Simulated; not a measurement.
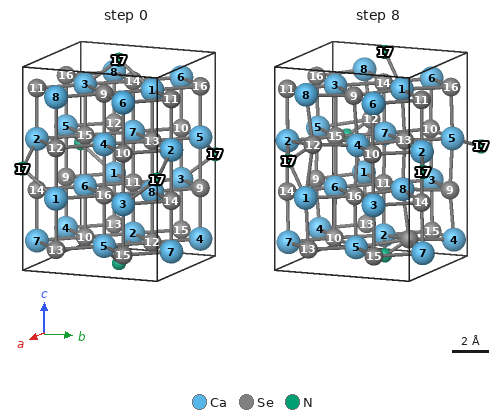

The structure of a defect cell of composition Ca$_{8}$Se$_{8}$N before (left) and after (right) a relaxation, at one scale.

The picture is a ball-and-stick view of the conventional cell (2 times the calculation's cell) (origin shifted), seen slightly off an axis. Lengths and directions refer to the drawn axes.

Case: N interstitial, charge +0, atoms relaxed.

Method: DFT PBEsol, scalar-relativistic, plane waves, PAW.

The input:
```yaml
crystal:
  lattice:
    - [0.0, 5.8698097499, -5.8698097499]
    - [-5.8698097499, 0.0, -5.8698097499]
    - [-5.8698097499, 5.8698097499, 0.0]
  atoms:
    - { symbol: Ca, position: [0.0, 0.5, 0.0] }
    - { symbol: Ca, position: [0.5, 0.5, 0.0] }
    - { symbol: Ca, position: [0.0, 0.0, 0.0] }
    - { symbol: Ca, position: [0.5, 0.0, 0.0] }
    - { symbol: Ca, position: [0.0, 0.5, 0.5] }
    - { symbol: Ca, position: [0.5, 0.5, 0.5] }
    - { symbol: Ca, position: [0.0, 0.0, 0.5] }
    - { symbol: Ca, position: [0.5, 0.0, 0.5] }
    - { symbol: Se, position: [0.75, 0.75, 0.25] }
    - { symbol: Se, position: [0.25, 0.75, 0.25] }
    - { symbol: Se, position: [0.75, 0.25, 0.25] }
    - { symbol: Se, position: [0.25, 0.25, 0.25] }
    - { symbol: Se, position: [0.75, 0.75, 0.75] }
    - { symbol: Se, position: [0.25, 0.75, 0.75] }
    - { symbol: Se, position: [0.75, 0.25, 0.75] }
    - { symbol: Se, position: [0.25, 0.25, 0.75] }
    - { symbol: "N", position: [0.1379409076, 0.6148022818, 0.1309294218], spin: 1.0 }
basis:
  ecutwfc: 420
  xc_grid: 2
kpoints:
  mp_grid: { grid: [2, 2, 2], shift: [0.0, 0.0, 0.0] }
hamiltonian:
  xc: pbesol
scf:
  occupations: { method: gaussian, width: 0.02 }
output:
  forces: true
  stress: false
  eigenvalues: true
  populations: true
magnetization:
  spin_polarized: true
relax:
  adjacent_minimum: "off"
  f_tol: 0.02
  max_steps: 60
```

Launched with:
```bash
dft run input.yaml --threads 4 --pin off --max-ram 8192MiB --backend cpu --events-out ev --progress --plain --runs-dir out
```

What changed between the two?

Answer. The largest move is that of N17, 1.02 Å along [0 2 1]. By element the largest moves are N 1.02 Å, Se 0.37 Å, Ca 0.17 Å. The lattice vectors keep their values. Some distances before and after: Ca3–N17 2.612 → 3.747 Å, Se10–N17 2.485 → 3.233 Å, Se14–N17 2.584 → 3.233 Å, Se12–N17 2.474 → 1.828 Å. New bonds form: Se12–N17 (2.47 → 1.83 Å). Bonds break: Ca3–N17 (2.61 → 3.75 Å). Bond angles that change, for instance: Ca1–Se12–Ca8 180.0° → 163.8°, Ca1–Se12–Ca2 90.0° → 78.1°, Ca4–Se12–Ca7 90.0° → 100.9°. After 8 geometry steps the energy has fallen by 1.948 eV per cell of the calculation. Largest force component: 1.1 eV/Å at the start, 0.012 eV/Å at the end. The program noted that the starting moments weren't kept. The run may lie on a higher electronic state than the lowest, so the end point isn't shown to be the ground-state structure. The run took 5.9 min on 4 threads of Arm Neoverse V1, with other jobs on the host, peak memory 2.7 GiB.

Limits of the set-up: the k-point mesh is coarse for a cell with partly filled bands; the periodic images lie only 8.3 Å apart, so the values are limited by the cell's size.
